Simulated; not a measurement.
# Br (Cmce): a series of runs

The runs below take Br through band structure, with LDA, PBE.

Program: an electronic-structure code. These are calculated values, not measurements. Logs are shortened: lines on timing, memory, paths and dates and some standing lists are left out, and cuts for length are marked.

### Step 1. Starting point

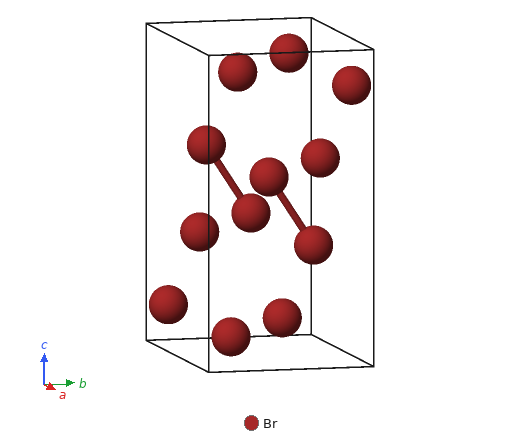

The structure, seen slightly off an axis (bromine red).

### Step 2. Band structure, LDA

The input, input.yaml:

```yaml
crystal:
  lattice:
    - [3.36325, -2.32255, 0.0]
    - [3.36325, 2.32255, 0.0]
    - [0.0, 0.0, 8.7023]
  atoms:
    - { symbol: Br, position: [0.3651, 0.6349, 0.3901] }
    - { symbol: Br, position: [0.1349, 0.8651, 0.8901] }
    - { symbol: Br, position: [0.6349, 0.3651, 0.6099] }
    - { symbol: Br, position: [0.8651, 0.1349, 0.1099] }
hamiltonian:
  xc: lda
  pseudopotentials: { kind: paw }
kpoints:
  mp_grid: { grid: [7, 7, 3] }
  band_path:
    path:
      - [[0.0, 0.0, 0.0], [0.3692207505, -0.3692207505, 0.0], [0.0, -0.5, 0.0], [0.0, -0.5, -0.5], [0.3692207505, -0.3692207505, -0.5], [0.0, 0.0, -0.5], [0.0, 0.0, 0.0], [-0.5, -0.5, 0.0], [-0.3692207505, -0.6307792495, 0.0], [-0.3692207505, -0.6307792495, -0.5], [-0.5, -0.5, -0.5], [-0.5, -0.5, 0.0]]
      - [[0.0, 0.0, -0.5], [-0.5, -0.5, -0.5]]
    npoints: 14
scf:
  occupations: { method: fermi_dirac, width: 0.05 }
  n_extra_bands: 10
output:
  forces: true
  stress: true
  eigenvalues: true
  fatbands: true
```

Potentials or basis: built-in PAW.

On the command line:

```
$ dft run input.yaml --threads 2 --pin off --max-ram 5632MiB --backend cpu --events-out ev --progress --plain --runs-dir out
```

Standard output:

```text
Warning: RAYON_NUM_THREADS=2 ignored (pool sized by the plan → 2); use --threads N
scf.n_extra_bands = 10 over 14 filled bands (N_el = 28.0): the run solves 24 bands
Engine: dft, aarch64-unknown-linux-gnu
Pseudopotentials: kind: paw
Pseudopotential: Br, paw, valence charge 7, recommended cutoff 420 eV (normal), Br.paw
Functional definition: SPW92
  exchange = slater_x
  correlation = pw_c
Crystal: 4 atoms, lattice volume = 135.953 Å³
Basis set: ecut = 420 eV, 2641 PW (Γ)
Bands: 24, of which v1, the nominal top of the filled ones, is band 14 counted from 1 (13 counted from 0)
Symmetry: 8 space group operations
Space group: Cmce (ITA 64), of the structure as read, at distance tolerance 5.1e-5 Å
k-points: 32 of 147
Non-local potential: Br, projectors of the file, l = 0: 2, l = 1: 2, l = 2: 2
PAW form: soft (Blöchl's): semilocal exchange-correlation on the pseudo side does not see the compensation charge
PAW frozen core: Br, regenerated for the run's functional, and the local potential with it (the file was generated under x = pbe(κ = 0.804, μ = 0.2195149727645171), c = pbe(β = 0.06672455060314922))
PAW one-centre angular grid: Br, 110 points (default); XC on 64 Gauss nodes
Initial density: superposition of atomic densities (neutral atoms: chi_scale 0, normalization atom), corrected by the library's trained network
Initial wavefunctions: pseudopotential atomic-orbital guess
Functional: x = slater, c = lda
SCF iter   1: F=—  HF=-10774.932892 eV  |F-HF|=—  |Δ(HF+E_count)|=         —  Δρ=4.17e-3  dr2=1.21e-2  ethr=1.77e-3  ⟨swp⟩=6.7  Hψ=4400  notcnv=0  defer=8
preconditioner: auto → Resta (q_TF=auto, 2.097 Å⁻¹)  ε∞=2.7  [insulator: Δε(μ)=1.736 eV  Ē_g=13.078 eV  σ=0.050 eV  W_gap=1.00  n_scr=22 (ndim 8)  ℏωp=16.9 eV  f_vac=0.000  D(μ)=0.00/eV (n_scr^D=0)  ε∞_Penn≈2.7]
SCF iter   2: F=—  HF=-10774.932133 eV  |F-HF|=—  |Δ(HF+E_count)|=   7.59e-4  Δρ=2.25e-3  dr2=3.95e-3  ethr=4.34e-5  ⟨swp⟩=1.7  Hψ=1272  notcnv=0  defer=65
SCF iter   3: F=—  HF=-10774.931811 eV  |F-HF|=—  |Δ(HF+E_count)|=   3.22e-4  Δρ=2.01e-4  dr2=8.23e-5  ethr=1.41e-5  ⟨swp⟩=1.4  Hψ=790  notcnv=0  defer=65
SCF iter   4: F=—  HF=-10774.931814 eV  |F-HF|=—  |Δ(HF+E_count)|=   3.33e-6  Δρ=6.03e-5  dr2=6.96e-6  ethr=2.94e-7  ⟨swp⟩=2.2  Hψ=1090  notcnv=0  defer=65
SCF iter   5: F=—  HF=-10774.931814 eV  |F-HF|=—  |Δ(HF+E_count)|=   2.47e-8  Δρ=1.55e-5  dr2=3.99e-7  ethr=2.49e-8  ⟨swp⟩=2.0  Hψ=1017  notcnv=0  defer=65
SCF iter   6: F=-10774.931814 eV  HF=-10774.931814 eV  |F-HF|=6.82e-10  |Δ(HF+E_count)|=   7.12e-8  Δρ=3.61e-6  dr2=1.67e-8  ethr=3.57e-10  ⟨swp⟩=10.6  Hψ=4253  notcnv=0
SCF 1 converged in 6 iterations: F = -10774.931814 eV  dr2 = 1.67e-8
NSCF: frozen V_eff on 170 k-points
SCF converged after 6 iterations
Free energy (F): -10774.931814 eV
Harris-Foulkes:  -10774.931814 eV  (|F-HF|=6.82e-10)
Internal energy: -10774.931814 eV  (E = F + TS)
E sigma→0 (E₀):  -10774.931814 eV
Entropy (-TS):   -0.000000 eV (-0.000 meV/atom)
Fermi energy:    2.181659 eV
--- Per-component energies (eV) ---
  E_band       = -120.746343
  E_kinetic    = 528.743034
  E_local      = -953.513608  (includes V_loc(G=0)·N_el)
  E_nonlocal   = 286.944370
  E_hartree    = 239.521400
  E_xc         = -1038.723441
  E_vxc        = -411.975617  (∫ρ·V_xc dr)
  E_paw        = -8644.176233  (= ΣΔE_a)
  E_vpaw       = -49.986740  (= ΣTr[D̂ρ^β])
  E_aug_tail   = -0.000000  (compensation charges beyond the density's cutoff)
  E_ewald      = -1194.553381
  E_core_change = 0.826045  (= ΣΔE_core)
  E_smearing   = -0.000000  (= −TS)
  E_closure    = 0.000000  (closes the sum)
  Σ components = -10774.931814   (vs F -10774.931814, Δ=0.00e0)
--- Forces (eV/Å), atoms counted from 1 ---
  atom   1  Br     0.00000000     0.28935144    -0.63160762
  atom   2  Br    -0.00000000    -0.28935144    -0.63160762
  atom   3  Br     0.00000000    -0.28935144     0.63160762
  atom   4  Br     0.00000000     0.28935144     0.63160762
  max |Σ_I F_I| component: 1.11e-16 eV/Å
--- Stress (GPa, compression-positive) ---
       -1.064337       0.000000       0.000000
        0.000000      -1.922866       0.000000
        0.000000       0.000000      -0.714602
  P = ⅓ Tr σ = -1.2339 GPa (-12.339 kbar)
--- Band table (eV; the first three rows and the last of 32) ---
  k-point 0: bands = ["-14.7143", "-14.3980", "-11.8916", "-11.2211", "-3.6934", "-2.6772", "-0.9063", "-0.8797", "-0.3869", "-0.3484", "0.3121", "0.9128", "1.2110", "1.2605", "3.0306", "3.8157", "6.8381", "7.6119", "8.3973", "9.9822", "10.0533", "10.3557", "11.4183", "11.6506"]
  k-point 1: bands = ["-14.6451", "-14.4886", "-11.7178", "-11.3845", "-3.4868", "-3.0027", "-0.7376", "-0.6734", "-0.3773", "-0.3580", "0.3057", "0.6552", "1.2231", "1.2478", "3.0961", "3.4725", "7.2996", "7.7308", "8.8639", "9.6439", "10.0161", "10.1367", "11.8511", "11.9326"]
  k-point 2: bands = ["-14.6723", "-14.3842", "-11.8593", "-11.2581", "-3.6953", "-2.7696", "-1.1498", "-1.0796", "-0.5269", "-0.4984", "0.5354", "1.0005", "1.1386", "1.1900", "3.0283", "3.7644", "7.3185", "7.9076", "8.7951", "9.7703", "9.9811", "10.3778", "11.0182", "11.9286"]
  k-point 31: bands = ["-14.4184", "-14.3113", "-11.5876", "-11.3785", "-3.3979", "-3.1538", "-2.1867", "-1.8499", "-1.3669", "-1.0921", "0.3076", "0.3484", "0.7245", "0.9806", "3.1713", "3.3770", "8.9029", "8.9756", "9.7411", "9.8180", "10.4260", "10.9820", "11.9711", "12.4466"]
```

It took 10 s on 2 threads of Arm Neoverse V2, shared host; peak memory 0.48 GiB.

What came out:

```
Free energy             : -10774.9318 eV
Pressure                : -1.2 GPa
Largest force           : 0.695 eV/Å
Band gap on the k mesh  : 1.75 eV, indirect (least direct gap 1.77 eV)
Band gap along the path : 1.71 eV, indirect (least direct gap 1.75 eV)
```

Forces in eV/Å, atoms in the order of the input:
```
Br   0.000  0.289 -0.632
Br   0.000 -0.289 -0.632
Br   0.000 -0.289  0.632
Br   0.000  0.289  0.632
```

Levels at the corners of the path, in eV from the valence-band top:
```csv
point,band 10,band 11,band 12,band 13,band 14,band 15,band 16,band 17,band 18,band 19
Γ,-1.64,-0.98,-0.38,-0.08,-0.03,1.74,2.52,5.54,6.32,7.10
X,-2.54,-1.19,-0.90,-0.35,-0.02,1.97,2.24,7.59,8.16,8.49
S,-2.02,-0.86,-0.86,-0.26,-0.26,2.43,2.43,6.82,6.82,8.90
R,-2.07,-0.55,-0.55,0.00,0.00,2.14,2.14,7.14,7.14,8.31
A,-2.81,-0.55,-0.55,-0.51,-0.51,2.10,2.10,8.11,8.11,8.68
Z,-1.66,-0.86,-0.86,-0.06,-0.06,1.95,1.95,6.31,6.31,8.00
Γ,-1.64,-0.98,-0.38,-0.08,-0.03,1.74,2.52,5.54,6.32,7.10
Y,-2.39,-1.39,-1.20,-0.42,-0.02,1.80,2.19,7.04,7.29,7.40
X1,-2.54,-1.19,-0.90,-0.35,-0.02,1.97,2.24,7.59,8.16,8.49
A1,-2.81,-0.55,-0.55,-0.51,-0.51,2.10,2.10,8.11,8.11,8.68
T,-2.32,-0.95,-0.95,-0.65,-0.65,1.87,1.87,7.72,7.72,8.82
Y,-2.39,-1.39,-1.20,-0.42,-0.02,1.80,2.19,7.04,7.29,7.40
Z,-1.66,-0.86,-0.86,-0.06,-0.06,1.95,1.95,6.31,6.31,8.00
T,-2.32,-0.95,-0.95,-0.65,-0.65,1.87,1.87,7.72,7.72,8.82
```

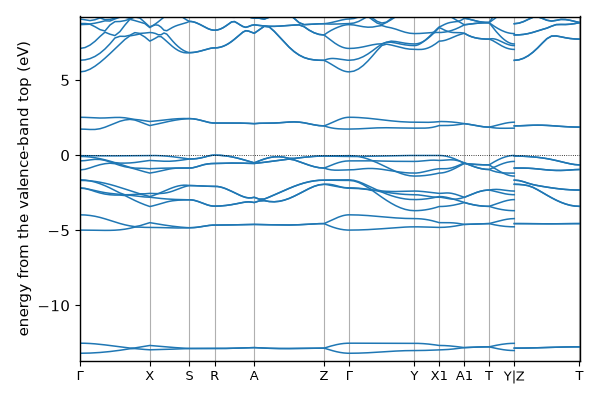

Bands along the path. Deeper bands lie below the picture.

### Step 3. Band structure, PBE

input.yaml, as its differences from that of step 2:

```diff
@@ -11,3 +11,3 @@
 hamiltonian:
-  xc: lda
+  xc: pbe
   pseudopotentials: { kind: paw }
@@ -27,2 +27,2 @@
   eigenvalues: true
-  fatbands: true
+  fatbands: false
```

Potentials or basis: built-in PAW.

On the command line:

```
$ dft run input.yaml --threads 2 --pin off --max-ram 5632MiB --backend cpu --events-out ev --progress --plain --runs-dir out
```

It took 7.1 s on 2 threads of Arm Neoverse V2, shared host; peak memory 0.49 GiB.

Results (log left out):

| Property | Result |
| --- | --- |
| Free energy | -11132.5298 eV |
| Pressure | 1.8 GPa |
| Largest force | 0.870 eV/Å |
| Band gap on the k mesh | 1.90 eV, indirect (least direct gap 1.92 eV) |
| Band gap along the path | 1.86 eV, indirect (least direct gap 1.90 eV) |

Forces on the atoms (eV/Å):
```
Br   0.000  0.417 -0.764
Br   0.000 -0.417 -0.764
Br   0.000 -0.417  0.764
Br   0.000  0.417  0.764
```

Stress tensor (GPa, compression positive):
```
1.22 0.00 0.00
0.00 1.27 0.00
0.00 0.00 3.00
```

Levels at the corners of the path, in eV from the valence-band top:
| point | band 12 | band 13 | band 14 | band 15 | band 16 | band 17 |
| --- | --- | --- | --- | --- | --- | --- |
| Γ | -0.36 | -0.09 | -0.05 | 1.87 | 2.62 | 5.98 |
| X | -0.87 | -0.33 | -0.03 | 2.09 | 2.35 | 7.88 |
| S | -0.81 | -0.25 | -0.25 | 2.53 | 2.53 | 7.14 |
| R | -0.53 | 0.00 | 0.00 | 2.25 | 2.25 | 7.46 |
| A | -0.54 | -0.49 | -0.49 | 2.21 | 2.21 | 8.42 |
| Z | -0.83 | -0.07 | -0.07 | 2.10 | 2.10 | 6.68 |
| Γ | -0.36 | -0.09 | -0.05 | 1.87 | 2.62 | 5.98 |
| Y | -1.15 | -0.40 | -0.03 | 1.93 | 2.30 | 7.32 |
| X1 | -0.87 | -0.33 | -0.03 | 2.09 | 2.35 | 7.88 |
| A1 | -0.54 | -0.49 | -0.49 | 2.21 | 2.21 | 8.42 |
| T | -0.92 | -0.63 | -0.63 | 2.00 | 2.00 | 8.02 |
| Y | -1.15 | -0.40 | -0.03 | 1.93 | 2.30 | 7.32 |
| Z | -0.83 | -0.07 | -0.07 | 2.10 | 2.10 | 6.68 |
| T | -0.92 | -0.63 | -0.63 | 2.00 | 2.00 | 8.02 |

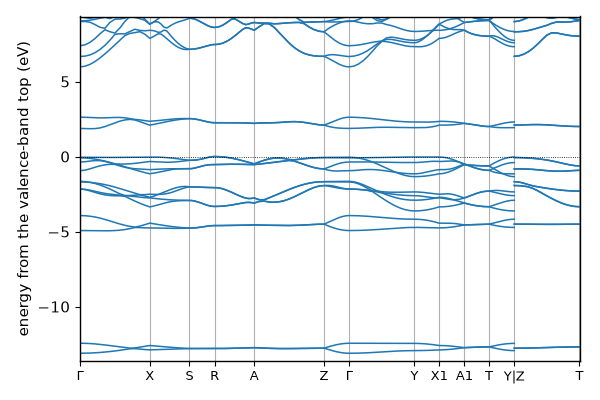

Bands along the path. Deeper bands lie below the picture.

As with any semilocal functional, this PBE gap is likely too small.
